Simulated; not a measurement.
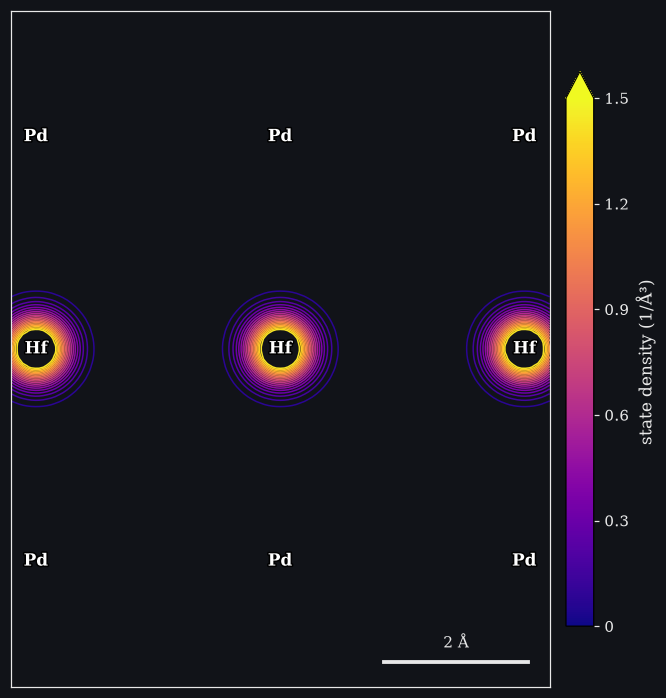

*HfPd2. Density of the Kohn–Sham states from −12.05 to −11.94 eV about the Fermi level (a separate group of bands), scaled to one electron a cell: a map on the (010) plane of the conventional cell.*

Space group I4/mmm; the calculation finds a residual pressure of about 4 GPa at this fixed cell. The cell comes from a database of computed structures, not from a measurement.

Level of theory: DFT PBE, scalar-relativistic, plane waves, PAW.

In a PAW calculation such maps are meaningful between the atoms, not at the nuclei.

```
CELL_PARAMETERS angstrom
3.39926 0.00000 0.00000
0.00000 3.39926 0.00000
0.00000 0.00000 8.71417
ATOMIC_POSITIONS crystal
Hf 0.00000 0.00000 0.00000
Hf 0.50000 0.50000 0.50000
Pd 0.00000 0.00000 0.33903
Pd 0.50000 0.50000 0.83903
Pd 0.50000 0.50000 0.16097
Pd 0.00000 0.00000 0.66097
```

### Describe these states.

Projected on a minimal set of atomic orbitals (Löwdin), they are Hf 4f (over 95 %).
In space (atomic cells sized by Bader volumes) the density divides as Hf over 95 % and Pd little.
It nearly vanishes midway along the shortest Hf–Pd contact.
It nearly vanishes midway along the shortest Pd–Pd contact.
The group holds 14 electrons when full, in the cell of the calculation (3 atoms).
Little of the density lies between the atoms' surroundings.

Time and hardware: of two timed runs behind this (inputs of 3 atoms), the shorter needed 15 s of wall time and the longer 44 s, on one thread of Arm Neoverse N1. Launch command: `dft run input.yaml --threads 1 --pin off --max-ram 2560MiB --backend cpu --events-out ev --progress --plain --runs-dir out`. The hosts were shared with other jobs. The program was a development build.
